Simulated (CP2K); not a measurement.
**GaNi: 6 runs along one coordinate**

System: GaNi (2 atoms in the cell).
Method: Kohn-Sham DFT of a periodic cell, PBE, GTH-PBE with UZH-TZVP basis, spin-polarised (CP2K 2026.2).

The 6 runs differ only in the geometry, by an even scaling of the cell at fixed fractional positions. The structure derives from an entry of the Crystallography Open Database.

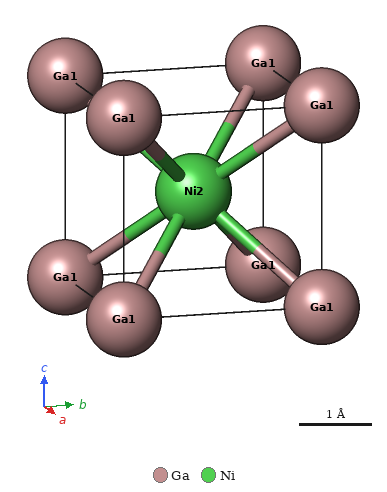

Figure 1. The structure of run 4 (ball-and-stick view of the cell of the calculation, seen slightly off an axis; atoms are numbered from 1 in the order of the input).

**Input of run 4**
```
&GLOBAL
  PROJECT gani_eos
  RUN_TYPE ENERGY_FORCE
  PRINT_LEVEL LOW
&END GLOBAL
&FORCE_EVAL
  METHOD QS
  STRESS_TENSOR ANALYTICAL
  &DFT
    BASIS_SET_FILE_NAME BASIS_MOLOPT_UZH
    POTENTIAL_FILE_NAME POTENTIAL_UZH
    UKS T
    MULTIPLICITY 2
    WFN_RESTART_FILE_NAME previous-RESTART.kp
    &MGRID
      CUTOFF 650
      REL_CUTOFF 60
      NGRIDS 4
    &END MGRID
    &QS
      METHOD GPW
      EPS_DEFAULT 1.0E-10
    &END QS
    &KPOINTS
      SCHEME MONKHORST-PACK 9 9 9
      GAMMA_CENTERED T
      SYMMETRY T
      SYMMETRY_BACKEND SPGLIB
    &END KPOINTS
    &SCF
      SCF_GUESS RESTART
      EPS_SCF 1.0E-6
      MAX_SCF 150
      ADDED_MOS 13 14
      CHOLESKY OFF
      EPS_EIGVAL 1.0E-7
      &DIAGONALIZATION ON
        ALGORITHM STANDARD
      &END DIAGONALIZATION
      &MIXING ON
        METHOD BROYDEN_MIXING
        ALPHA 0.2
        BETA 1.5
        NBUFFER 10
      &END MIXING
      &SMEAR ON
        METHOD FERMI_DIRAC
        ELECTRONIC_TEMPERATURE [K] 580.226
      &END SMEAR
    &END SCF
    &XC
      &XC_FUNCTIONAL PBE
      &END XC_FUNCTIONAL
    &END XC
    &PRINT
      &KPOINTS ON
      &END KPOINTS
      &MULLIKEN ON
      &END MULLIKEN
      &MO ON
        ENERGIES T
        OCCUPATION_NUMBERS T
        &EACH
          QS_SCF 0
        &END EACH
        ADD_LAST NUMERIC
      &END MO
    &END PRINT
  &END DFT
  &SUBSYS
    &CELL
      A 2.9051131398 0.0000000000 0.0000000000
      B 0.0000000000 2.9051131398 0.0000000000
      C 0.0000000000 0.0000000000 2.9051131398
      PERIODIC XYZ
    &END CELL
    &COORD
      SCALED
      Ga  0.0000000000 0.0000000000 0.0000000000
      Ni  0.5000000000 0.5000000000 0.5000000000
    &END COORD
    &KIND Ga
      BASIS_SET TZVP-MOLOPT-PBE-GTH-q13
      POTENTIAL GTH-PBE-q13
    &END KIND
    &KIND Ni
      BASIS_SET TZVP-MOLOPT-PBE-GTH-q18
      POTENTIAL GTH-PBE-q18
      MAGNETIZATION 1.0
    &END KIND
    &PRINT
      &ATOMIC_COORDINATES ON
      &END ATOMIC_COORDINATES
      &CELL ON
      &END CELL
      &SYMMETRY ON
      &END SYMMETRY
    &END PRINT
  &END SUBSYS
  &PRINT
    &FORCES ON
    &END FORCES
    &STRESS_TENSOR ON
    &END STRESS_TENSOR
  &END PRINT
&END FORCE_EVAL
```

Command:
```bash
OMP_NUM_THREADS=1 cp2k.psmp -i gani_eos.inp -o gani_eos.out
```

Run 3 differs from it as follows:
```diff
-      A 2.9051131398 0.0000000000 0.0000000000
-      B 0.0000000000 2.9051131398 0.0000000000
-      C 0.0000000000 0.0000000000 2.9051131398
+      A 2.8666302889 0.0000000000 0.0000000000
+      B 0.0000000000 2.8666302889 0.0000000000
+      C 0.0000000000 0.0000000000 2.8666302889
```

**Results, with one run withheld**

```tsv
run	volume per atom (Å³)	free energy per atom, from the lowest run given (meV)	pressure (GPa)
1	11.298	66.03	19.42
2	11.538	40.56	14.61
3	11.778	?	?
4	12.259	2.26	3.06
5	12.499	0.00	0.01
6	12.740	2.07	−2.71
```

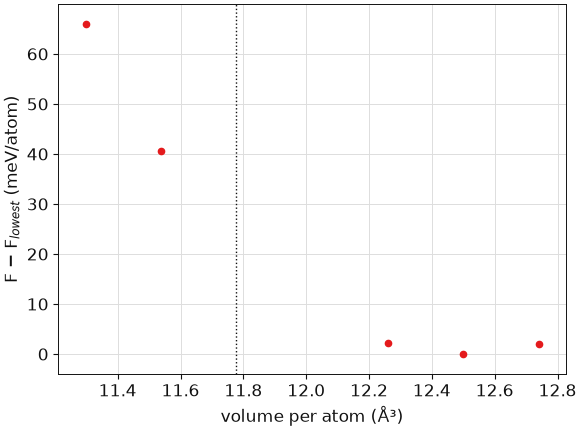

Figure 2. Free energy per atom of the runs given; the dotted line marks run 3.

Fit the runs given and predict run 3.

A cubic polynomial in V^(−2/3) (the Birch–Murnaghan form), fitted to the 5 runs given, misses them by under 0.01 meV per atom. With x = V^(−2/3) − 0.19031 Å⁻², it reads F = 8.3308 + 3605.9 x + 3.9491e+05 x² + 1.0055e+06 x³ (meV per atom). At run 3 it gives 21.93 meV per atom, and the run itself gives 21.92. The slope of the fit gives a pressure −dF/dV of 10.33 GPa there, and the run prints 10.32 GPa. The fit has its minimum at 12.500 Å³ per atom, where V d²F/dV² gives 150 GPa: the bulk modulus at this level, since symmetry fixes the shape and the positions.

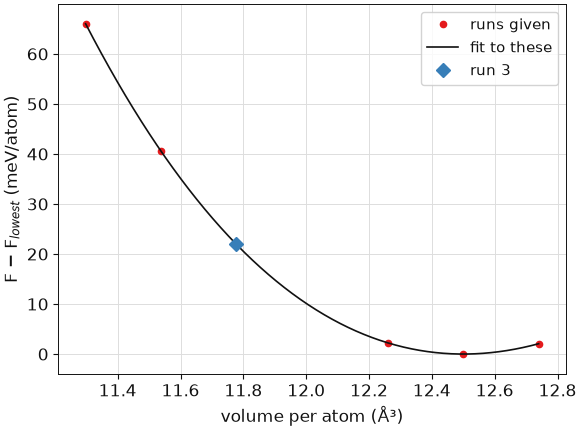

Figure 3. The fit and the withheld run.

**Some lines of the output (run 3)**
```
[...]
 CELL| Volume [angstrom^3]:                                            23.556733
 CELL_REF| Volume [angstrom^3]:                                        23.556733
                        Smear method:                                FERMI_DIRAC
  Step     Update method      Time    Convergence         Total energy    Change
  Fermi energy:                                                 0.42131651708154
  Total energy:                                              -244.41772198713693
  Total energy (extrapolated to T->0):                       -244.41754838405669
 MO| E(Fermi):            0.421317 a.u.         11.464605 eV
```

Cost: 6 timed runs behind this (PBE single point; inputs of 2 atoms) took 3.4 to 4.7 min of wall time each (median 4 min), on one thread of Arm Neoverse V1. The hosts were shared, so the times are rough.
